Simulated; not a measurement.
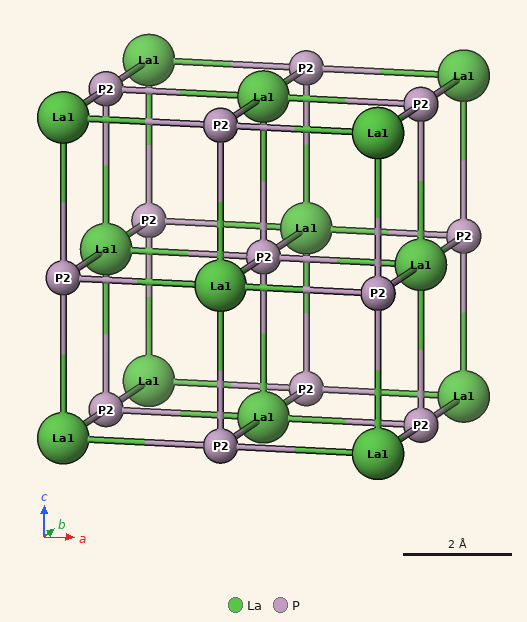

*The structure (ball-and-stick view of the cell 4 times as large as that of the calculation, set on its symmetry axes, seen slightly off an axis; atoms are numbered from 1 in the order of the input). An atom can appear more than once, as a periodic image.*

Near neighbours in the periodic cell (some may lie outside the picture): La has 6 P at 3.04 Å; P has 6 La at 3.04 Å.

# Wannier-function calculation, with input and output: LaP

LaP (2 atoms in the cell), computed with maximally localised Wannier functions of PBE bands, plane waves, PAW, no spin polarisation.

The structure derives from an entry of the Crystallography Open Database. The geometry comes from this level: r2SCAN. It belongs to a series of runs on one base structure; here: metal d. Figures and captions count atoms from 1; the log counts them from 0 in places.

Output
```
La: projections on atomic orbitals take those of the free atom [Kr 4d10] 4f0 5s2 5p6 5d1 6s2, of charge +0.00 (hamiltonian.pseudopotentials.projection_atoms); the dataset's partial waves leave at most 1.9e-5 of an orbital's norm unspanned inside its sphere
scf.n_extra_bands = 6 over 8 filled bands (N_el = 16.0): the run solves 14 bands
Engine: dft, x86_64-unknown-linux-gnu
Pseudopotentials: kind: paw
Pseudopotential: La, paw, valence charge 11, recommended cutoff 420 eV (normal), La.paw
Pseudopotential: P, paw, valence charge 5, recommended cutoff 420 eV (normal), P.paw
Functional definition: PBE
  parameter kappa = 0.804
  parameter beta = 0.06672455060314922
  exchange = pbe_x(kappa = kappa, mu = beta*pi^2/3)
  correlation = pbe_c(beta = beta)
Crystal: 2 atoms, lattice volume = 56.047 Å³
Basis set: ecut = 420 eV, 1067 PW (Γ)
Bands: 14, of which v1, the nominal top of the filled ones, is band 8 counted from 1 (7 counted from 0)
Symmetry: 48 space group operations
Space group: Fm-3m (ITA 225), of the structure as read, at distance tolerance 3.8e-5 Å
k-points: 16 of 216
Non-local potential: La, projectors of the file, l = 0: 3, l = 1: 2, l = 2: 2, l = 3: 3
Non-local potential: P, projectors of the file, l = 0: 2, l = 1: 2, l = 2: 2
PAW form: soft (Blöchl's): semilocal exchange-correlation on the pseudo side does not see the compensation charge
PAW one-centre angular grid: La, 590 points (default); XC on 64 Gauss nodes
PAW one-centre angular grid: P, 110 points (default); XC on 64 Gauss nodes
Initial density: superposition of atomic densities (neutral atoms: chi_scale 0, normalization atom), corrected by the library's trained network
Initial wavefunctions: pseudopotential atomic-orbital guess
Functional: x = pbe(κ = 0.804, μ = 0.2195149727645171), c = pbe(β = 0.06672455060314922)
SCF iter   1: F=—  HF=-7008.951130 eV  |F-HF|=—  |Δ(HF+E_count)|=         —  Δρ=8.88e-4  dr2=8.86e-4  ethr=1.77e-3  ⟨swp⟩=5.9  Hψ=1186  notcnv=0
preconditioner: auto → none  [insulator: Δε(μ)=0.099 eV  Ē_g=11.054 eV  σ=0.020 eV  W_gap=0.85  n_scr=14 (ndim 8)  ℏωp=18.6 eV  f_vac=0.000  D(μ)=0.20/eV (n_scr^D=0)  ε∞_Penn≈3.8]
SCF iter   2: F=—  HF=-7008.950354 eV  |F-HF|=—  |Δ(HF+E_count)|=   7.76e-4  Δρ=5.20e-4  dr2=2.61e-4  ethr=5.54e-6  ⟨swp⟩=3.0  Hψ=599  notcnv=0  defer=19
SCF iter   3: F=—  HF=-7008.950300 eV  |F-HF|=—  |Δ(HF+E_count)|=   5.39e-5  Δρ=2.14e-4  dr2=7.14e-6  ethr=1.63e-6  ⟨swp⟩=2.1  Hψ=350  notcnv=0  defer=19
SCF iter   4: F=—  HF=-7008.950322 eV  |F-HF|=—  |Δ(HF+E_count)|=   2.19e-5  Δρ=7.31e-5  dr2=1.07e-6  ethr=4.46e-8  ⟨swp⟩=2.6  Hψ=346  notcnv=0  defer=19
SCF iter   5: F=—  HF=-7008.950326 eV  |F-HF|=—  |Δ(HF+E_count)|=   3.41e-6  Δρ=1.77e-5  dr2=1.18e-7  ethr=6.71e-9  ⟨swp⟩=2.0  Hψ=316  notcnv=0  defer=19
SCF iter   6: F=-7008.950326 eV  HF=-7008.950326 eV  |F-HF|=1.10e-8  |Δ(HF+E_count)|=   2.63e-8  Δρ=9.14e-6  dr2=2.90e-8  ethr=6.25e-10  ⟨swp⟩=5.3  Hψ=761  notcnv=0
SCF 1 converged in 6 iterations: F = -7008.950326 eV  dr2 = 2.90e-8
  greatest PAW one-centre occupation: 0.972 electrons in one spin orbital (limit 2), on the La atom at site 0 (counted from 0), in its partial waves of l = 0
```

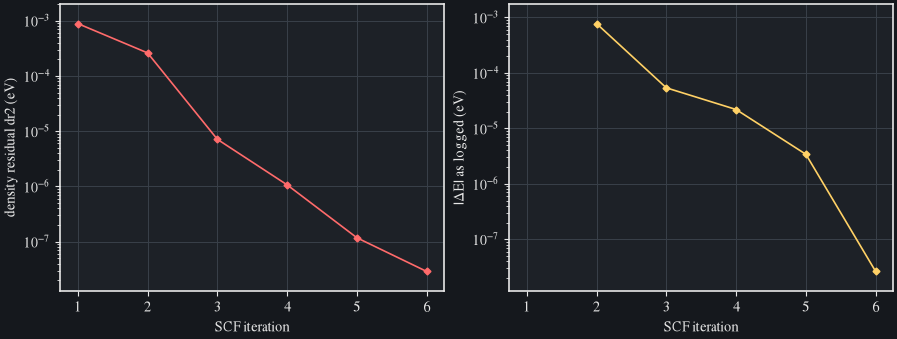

*Convergence of the self-consistent field: density residual dr2 and size of the energy change against the SCF iteration.*

The residual falls at every step.

```
NSCF: frozen V_eff on 62 k-points
NSCF: frozen V_eff on 19 k-points
the Wannier pass solved 19 of the 216 points of its mesh, and has the states at the others by symmetry: states obtained by the crystal's operations at points that were solved too leave a residual of 2.89e-13 eV (read by the count's bands and the next), within 4.17e-6 eV
NSCF: frozen V_eff on 19 k-points
the Wannier pass solved 19 of the 216 points of its mesh, and has the states at the others by symmetry: states obtained by the crystal's operations at points that were solved too leave a residual of 3.41e-13 eV (read by the count's bands and the next), within 4.17e-6 eV
NSCF: frozen V_eff on 19 k-points
the Wannier pass solved 19 of the 216 points of its mesh, and has the states at the others by symmetry: states obtained by the crystal's operations at points that were solved too leave a residual of 3.09e-13 eV (read by the count's bands and the next), within 4.17e-6 eV
NSCF: frozen V_eff on 19 k-points
the Wannier pass solved 19 of the 216 points of its mesh, and has the states at the others by symmetry: states obtained by the crystal's operations at points that were solved too leave a residual of 2.72e-13 eV (read by the count's bands and the next), within 4.17e-6 eV
SCF converged after 6 iterations
Free energy (F): -7008.950326 eV
Harris-Foulkes:  -7008.950326 eV  (|F-HF|=1.10e-8)
Internal energy: -7008.950060 eV  (E = F + TS)
E sigma→0 (E₀):  -7008.950193 eV
Entropy (-TS):   -0.000265 eV (-0.133 meV/atom)
Fermi energy:    8.721025 eV
--- Per-component energies (eV) ---
  E_band       = -42.550229
  E_kinetic    = 260.511677
  E_local      = -400.872300  (includes V_loc(G=0)·N_el)
  E_nonlocal   = 129.734981
  E_hartree    = 123.867117
  E_xc         = -200.719180
  E_vxc        = -208.097641  (∫ρ·V_xc dr)
  E_paw        = -5986.056690  (= ΣΔE_a)
  E_vpaw       = -71.563184  (= ΣTr[D̂ρ^β])
  E_aug_tail   = 0.000003  (compensation charges beyond the density's cutoff)
  E_ewald      = -935.415668
  E_smearing   = -0.000265  (= −TS)
  E_closure    = -0.000000  (closes the sum)
  Σ components = -7008.950326   (vs F -7008.950326, Δ=0.00e0)
--- Band table (eV; the first three rows and the last of 16) ---
  k-point 0: bands = ["-23.1509", "-6.6726", "-6.6726", "-6.6726", "-0.4229", "8.7748", "8.7748", "8.7748", "10.4922", "10.4922", "10.4922", "11.2280", "11.3072", "11.3072"]
  k-point 1: bands = ["-23.1403", "-6.8437", "-6.6844", "-6.6844", "-0.0915", "7.7417", "8.1422", "8.1422", "10.4876", "10.8086", "10.8086", "11.4942", "11.5175", "11.5175"]
  k-point 2: bands = ["-23.1189", "-7.1534", "-6.7078", "-6.7078", "0.5960", "6.3230", "7.3631", "7.3631", "10.7890", "11.2479", "11.2479", "11.5941", "11.5941", "11.6603"]
  k-point 15: bands = ["-23.0947", "-7.0599", "-6.9228", "-6.8887", "0.2278", "7.3810", "7.6994", "7.8253", "10.1130", "11.2893", "11.5187", "11.5610", "11.5868", "11.6650"]
Wannier search: line search 1 of at most 3000: gauge-dependent spread (as the search counts it) 1.2185434 Å², largest recent change 2.8e-2 Å² and fall left 6.5e-5 Å² against conv_tol 1.0e-8 Å², 0 stops escaped
```

File wannier.spreads.toml
```
omega_i_ang2 = 33.49383174286348
omega_d_ang2 = 0.000000000000000000000000009217139674888868
omega_od_ang2 = 1.2184609774084723
omega_total_ang2 = 34.71229272027195
least_projectability = 0.18028970647696793
b_vectors_match_mmn = true
n_iter = 8
converged = true
rejected_fitted_steps = 0

[[wannier]]
r = [-0.0000000000000002674887561865528, 0.00000000000000042370407170144396, 0.0000000000000001860979131982693]
spread = 6.526600372086257

[[wannier]]
r = [-0.0000000000000009944979962970416, -0.0000000000000037615583449523124, 0.0000000000000007872608934954642]
spread = 6.528609963818637

[[wannier]]
r = [-0.000000000000008308839297859153, 0.0000000000000021090782568504636, -0.0000000000000012446910585744778]
spread = 6.528609963826023

[[wannier]]
r = [0.0000000000000009106007328233327, 0.000000000000000424324869762455, 0.0000000000000005759713881130278]
spread = 7.563070998407977

[[wannier]]
r = [0.0000000000000004689587202824264, -0.000000000000003905120170017873, 0.0000000000000034088556326095175]
spread = 7.565401422133167

[[curvature_check]]
after_line_search = 8
omega_tilde_before_ang2 = 1.2184609774084723
krylov_steps = 27
lowest_ritz_value_ang2 = 0.00011479181903661444
residual_ang2 = 9.946504676043216e-13
settled = true
outcome = "no-negative-curvature"
```

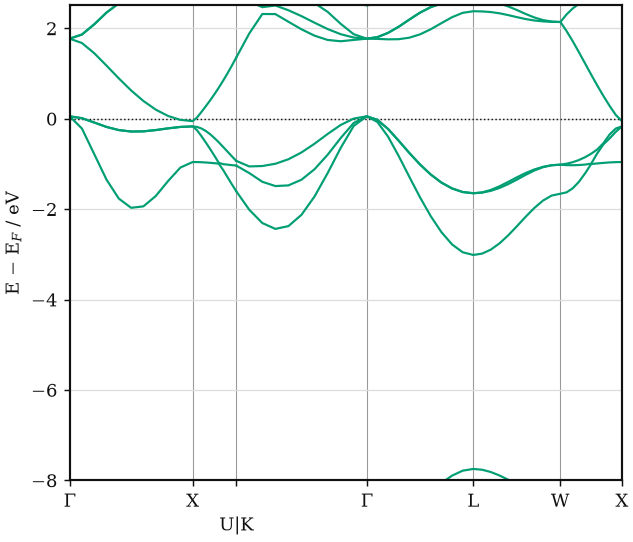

*Band structure along Γ–X–U|K–Γ–L–W–X, with energies from the Fermi level.*

Bands cross the Fermi level: a metal at this level of theory.

The run was set up as follows.

Input
```yaml
crystal:
  lattice:
    - [0.0, 3.0374387279, 3.0374387279]
    - [3.0374387279, 0.0, 3.0374387279]
    - [3.0374387279, 3.0374387279, 0.0]
  atoms:
    - { symbol: La, position: [0.0, 0.0, 0.0] }
    - { symbol: P, position: [0.5, 0.5, 0.5] }
kpoints:
  mp_grid: { grid: [6, 6, 6] }
  band_path:
    path:
      - [[0.0, 0.0, 0.0], [0.5, 6.710090295499e-35, 0.5], [0.625, 0.25, 0.625]]
      - [[0.375, 0.375, 0.75], [0.0, 0.0, 0.0], [0.5, 0.5, 0.5], [0.5, 0.25, 0.75], [0.5, 6.710090295499e-35, 0.5]]
    npoints: 10
hamiltonian:
  xc: pbe
scf:
  occupations: { method: fermi_dirac, width: 0.02 }
  n_extra_bands: 6
output:
  forces: false
  stress: false
  eigenvalues: true
  wannier:
    kmesh: [6, 6, 6]
    projections: [{ species: La, l: d, shell: 5 }]
    minimise: true
    write_hr: true
    conv_tol: 1.0e-08
    max_iter: 3000
```

File wannier.win
```
! dft wannier90 interface
! projections by site (counted from 0) and shell: 0 5D
! states of the run's bands (counted from 1): combinations of 6-20
! their least projectability: 0.1803
num_bands = 5
num_wann  = 5
num_iter  = 2000
conv_tol = 1e-8
conv_window = 5
guiding_centres = true
write_hr = true

begin unit_cell_cart
Ang
                      0.0             3.0374387279             3.0374387279
             3.0374387279                      0.0             3.0374387279
             3.0374387279             3.0374387279                      0.0
end unit_cell_cart

begin atoms_frac
La                       0.0                      0.0                      0.0
P                        0.5                      0.5                      0.5
end atoms_frac

mp_grid = 6 6 6
```

Command:
```bash
dft run input.yaml --threads 4 --pin off --max-ram 3686MiB --backend cpu --events-out ev --progress --plain --runs-dir out
```

Results in brief

```json
{"quantity": "outcome", "value": "converged"}
{"quantity": "space group (tolerance 0.01 Å)", "value": "Fm-3m (225)"}
{"quantity": "electrons treated", "value": "16"}
{"quantity": "free energy", "value": "−7008.9503 eV"}
{"quantity": "total spread of the Wannier functions", "value": "34.712 Å²"}
{"quantity": "Fermi energy", "value": "8.721 eV"}
{"quantity": "band gap", "value": "none (metallic)"}
{"quantity": "hardware", "value": "4 threads of Intel Xeon @ 2.90GHz (Ice Lake), 16 GiB of memory available, shared host"}
{"quantity": "wall time", "value": "2.3 s (CPU time 7.5 s)"}
{"quantity": "peak memory", "value": "0.52 GiB"}
```
